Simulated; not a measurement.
**Single-point calculation, with input and output: AlNi**

The run: single-point calculation of AlNi (2 atoms in the cell). Method and program: DFT PBE, scalar-relativistic, plane waves, PAW, no spin polarisation.

The structure derives from an entry of the Crystallography Open Database. It belongs to a series of runs on one base structure; here: volume × 0.94. Figures and captions count atoms from 1; the log counts them from 0 in places.

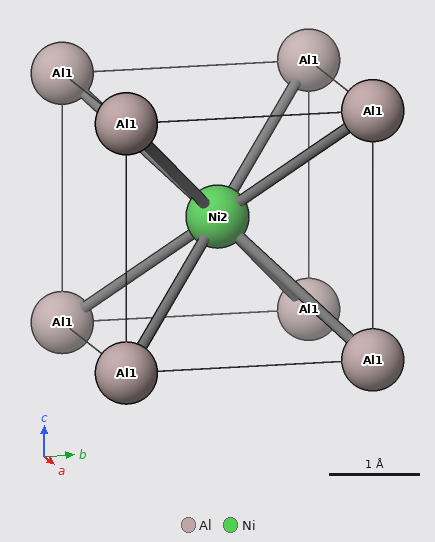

Fig. 1: The input geometry (ball-and-stick view of the cell of the calculation, seen slightly off an axis; atoms are numbered from 1 in the order of the input). Near neighbours in the crystal (not all of them lie inside the picture): Al has 8 Ni at 2.45 Å; Ni has 8 Al at 2.45 Å.

## Summary

| quantity | value |
| --- | --- |
| outcome | converged |
| space group (tolerance 0.01 Å) | Pm-3m (221) |
| electrons treated | 21 |
| free energy | −6378.4829 eV |
| Fermi energy | 14.823 eV |
| gap on the k-point mesh | none (metallic) |
| pressure | 11.30 GPa |
| largest force (length of the vector) | under 0.001 eV/Å |
| hardware | 1 thread of Intel Xeon @ 2.90GHz (Ice Lake), 64 GiB of memory available, shared host |
| wall time | 3.4 s |
| peak memory | 0.37 GiB |

## Notes

The run has no spin polarisation, so a magnetic state may lie lower. The cell is under a pressure of 11.3 GPa at this level, so it is not at its volume of zero pressure.

## Input file
```yaml
crystal:
  lattice:
    - [2.8340244411, 0.0, 0.0]
    - [0.0, 2.8340244411, 0.0]
    - [0.0, 0.0, 2.8340244411]
  atoms:
    - { symbol: Al, position: [0.0, 0.0, 0.0] }
    - { symbol: Ni, position: [0.5, 0.5, 0.5] }
basis:
  ecutwfc: 420
kpoints:
  mp_grid: { grid: [14, 14, 14] }
hamiltonian:
  xc: pbe
scf:
  occupations: { method: gaussian, width: 0.1 }
output:
  forces: true
  stress: true
  eigenvalues: true
  write_density: true
  write_potential: true
  elf: true
  volumetric_format: npy
```

Launched with:
```bash
dft run input.yaml --threads 1 --pin off --max-ram 2560MiB --backend cpu --events-out ev --progress --plain --runs-dir out
```

## The program's output
```
Engine: dft, x86_64-unknown-linux-gnu
Pseudopotentials: kind: paw
Pseudopotential: Al, paw, valence charge 3, recommended cutoff 420 eV (normal), Al.paw
Pseudopotential: Ni, paw, valence charge 18, recommended cutoff 420 eV (normal), Ni.paw
Functional definition: PBE
  parameter kappa = 0.804
  parameter beta = 0.06672455060314922
  exchange = pbe_x(kappa = kappa, mu = beta*pi^2/3)
  correlation = pbe_c(beta = beta)
Crystal: 2 atoms, lattice volume = 22.762 Å³
Basis set: ecut = 420 eV, 461 PW (Γ), exchange–correlation on 40×40×40 points (8 copies of the dense FFT grid, shifted against one another)
Bands: 15, of which v1, the nominal top of the filled ones, is band 11 counted from 1 (10 counted from 0)
Symmetry: 48 space group operations
Space group: Pm-3m (ITA 221), of the structure as read, at distance tolerance 2.8e-5 Å
k-points: 120 of 2744
Non-local potential: Al, projectors of the file, l = 0: 2, l = 1: 2, l = 2: 1
Non-local potential: Ni, projectors of the file, l = 0: 3, l = 1: 2, l = 2: 3, l = 3: 1
PAW form: soft (Blöchl's): semilocal exchange-correlation on the pseudo side does not see the compensation charge
PAW one-centre angular grid: Al, 110 points (default); XC on 64 Gauss nodes
PAW one-centre angular grid: Ni, 590 points (default); XC on 64 Gauss nodes
Initial density: superposition of atomic densities (neutral atoms: chi_scale 0, normalization atom), corrected by the library's trained network
Initial wavefunctions: pseudopotential atomic-orbital guess
Functional: x = pbe(κ = 0.804, μ = 0.2195149727645171), c = pbe(β = 0.06672455060314922)
SCF iter   1: F=—  HF=-6378.482952 eV  |F-HF|=—  |Δ(HF+E_count)|=         —  Δρ=3.95e-3  dr2=1.91e-3  ethr=1.77e-3  ⟨swp⟩=4.7  Hψ=8217  notcnv=0
preconditioner: auto → none  [metal: Δε(μ)=0.024 eV  Ē_g=10.026 eV  σ=0.100 eV  W_gap=0.14  n_scr=6 (ndim 8)  ℏωp=28.1 eV  f_vac=0.000  D(μ)=1.02/eV (n_scr^D=6)  sad-step TF]
SCF iter   2: F=—  HF=-6378.482857 eV  |F-HF|=—  |Δ(HF+E_count)|=   9.46e-5  Δρ=2.11e-3  dr2=6.47e-4  ethr=9.12e-6  ⟨swp⟩=1.4  Hψ=2839  notcnv=0
SCF iter   3: F=—  HF=-6378.482800 eV  |F-HF|=—  |Δ(HF+E_count)|=   5.73e-5  Δρ=2.45e-4  dr2=9.70e-6  ethr=3.08e-6  ⟨swp⟩=1.1  Hψ=1767  notcnv=0  defer=3
SCF iter   4: F=—  HF=-6378.482896 eV  |F-HF|=—  |Δ(HF+E_count)|=   9.67e-5  Δρ=7.99e-5  dr2=5.89e-7  ethr=4.62e-8  ⟨swp⟩=2.3  Hψ=2743  notcnv=0  defer=3
iter 5 did not close the SCF: its close was put off for the readings that it lacked (scf_convergence_deferred on its scf_iter line)
SCF iter   5: F=-6378.482896 eV  HF=-6378.482896 eV  |F-HF|=2.18e-9  |Δ(HF+E_count)|=   4.07e-9  Δρ=8.23e-6  dr2=1.77e-9  ethr=2.80e-9  ⟨swp⟩=2.3  Hψ=2559  notcnv=0  defer=3
SCF iter   6: F=-6378.482896 eV  HF=-6378.482896 eV  |F-HF|=9.37e-11  |Δ(HF+E_count)|=   2.26e-9  Δρ=1.66e-6  dr2=6.07e-11  ethr=8.41e-12  ⟨swp⟩=5.9  Hψ=9590  notcnv=0
SCF 1 converged in 6 iterations: F = -6378.482896 eV  dr2 = 6.07e-11
  greatest PAW one-centre occupation: 1.001 electrons in one spin orbital (limit 2), on the Ni atom at site 1 (counted from 0), in its partial waves of l = 1
```

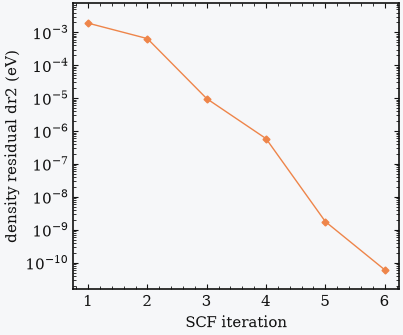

Fig. 2: Convergence of the self-consistent field: density residual dr2 against the SCF iteration. The residual falls at every step.

```
SCF converged after 6 iterations
Free energy (F): -6378.482896 eV
Harris-Foulkes:  -6378.482896 eV  (|F-HF|=9.37e-11)
Internal energy: -6378.477838 eV  (E = F + TS)
E sigma→0 (E₀):  -6378.480367 eV
Entropy (-TS):   -0.005059 eV (-2.529 meV/atom)
Fermi energy:    14.822628 eV
--- Per-component energies (eV) ---
  E_band       = -321.216125
  E_kinetic    = 312.979842
  E_local      = -4377.132858  (includes V_loc(G=0)·N_el)
  E_nonlocal   = 647.440330
  E_hartree    = 1885.791502
  E_xc         = -127.172764
  E_vxc        = -141.812255  (∫ρ·V_xc dr)
  E_paw        = -2100.044591  (= ΣΔE_a)
  E_vpaw       = -534.274695  (= ΣTr[D̂ρ^β])
  E_aug_tail   = 0.000494  (compensation charges beyond the density's cutoff)
  E_ewald      = -2620.339792
  E_smearing   = -0.005059  (= −TS)
  E_closure    = 0.000000  (closes the sum)
  Σ components = -6378.482896   (vs F -6378.482896, Δ=0.00e0)
--- Forces (eV/Å), atoms counted from 1 ---
  atom   1  Al    -0.00000000     0.00000000     0.00000000
  atom   2  Ni     0.00000000    -0.00000000     0.00000000
  max |Σ_I F_I| component: 1.02e-29 eV/Å
--- Stress (GPa, compression-positive) ---
       11.298952      -0.000000       0.000000
        0.000000      11.298952       0.000000
        0.000000       0.000000      11.298952
  P = ⅓ Tr σ = 11.2990 GPa (112.990 kbar)
--- Band table (eV; the first three rows and the last of 120) ---
  k-point 0: bands = ["-88.5770", "-48.9785", "-48.9785", "-48.9785", "3.3224", "11.3705", "11.3705", "13.2150", "13.2150", "13.2150", "20.5444", "20.5444", "20.5444", "23.0958", "23.0958"]
  k-point 1: bands = ["-88.5769", "-48.9799", "-48.9784", "-48.9784", "3.4198", "11.3641", "11.3946", "13.1710", "13.1710", "13.2198", "19.5276", "20.6730", "20.6730", "23.0968", "24.0239"]
  k-point 2: bands = ["-88.5766", "-48.9838", "-48.9781", "-48.9781", "3.7104", "11.3202", "11.4628", "13.0522", "13.0522", "13.2332", "17.8891", "21.0462", "21.0462", "23.0995", "25.3620"]
  k-point 119: bands = ["-88.5716", "-49.0015", "-49.0015", "-49.0015", "10.4908", "10.4908", "10.4908", "13.8189", "13.8189", "16.7706", "16.7706", "16.7706", "18.9819", "19.5265", "19.5265"]
```

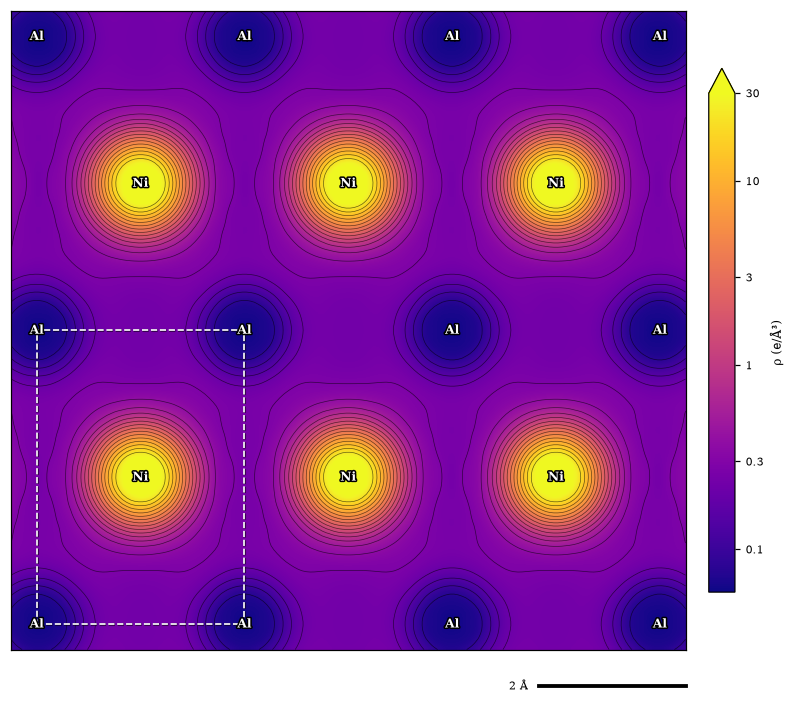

Fig. 3: Valence electron density on the (011̄) plane of the conventional cell. Atoms in the plane: Al and Ni. Al–Ni (2.45 Å): the density is about 0.32 e/Å³ at the midpoint. Away from the nuclei the density in this plane falls to 0.23 e/Å³ at its lowest. The plotted fields are those of the smooth pseudo-waves, so they aren't physical inside the PAW spheres.

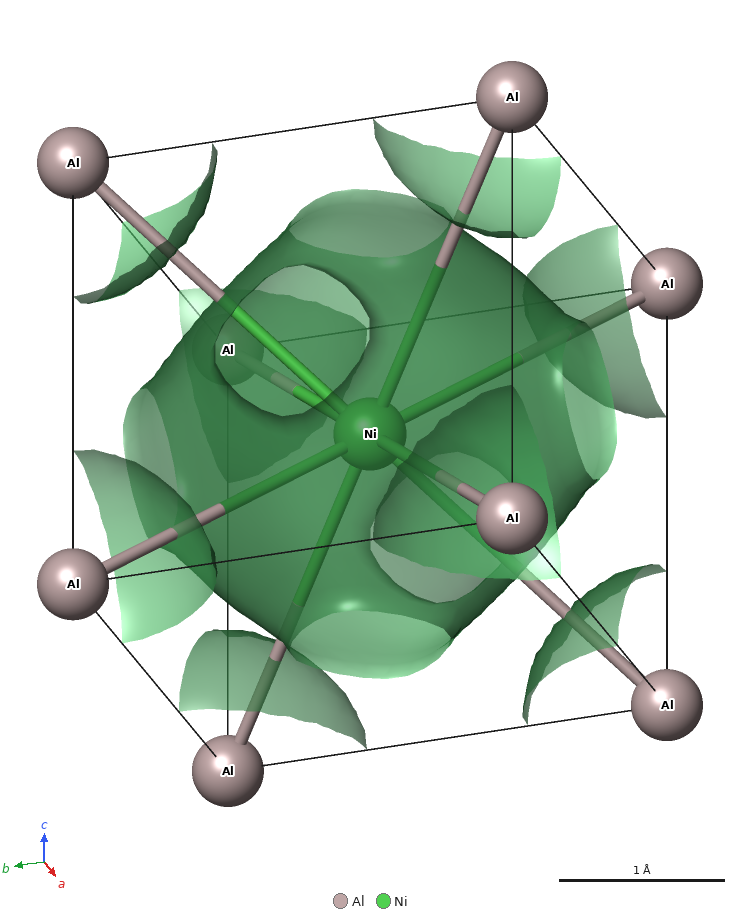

Fig. 4: Isosurface of the electron localisation function at 0.4 (green), seen at an oblique angle. Only the valence region is drawn (cores and ρ < 0.01 e/Å³ removed). Sticks mark near contacts. The outline is the cell set on symmetry axes. The ELF exceeds this value in one network that runs through the whole crystal, counted in one cell of 2 atoms. Profiles from the grid: Al–Ni (2.45 Å): the ELF is about 0.40 at the midpoint (nearly free electrons, as in a simple metal).
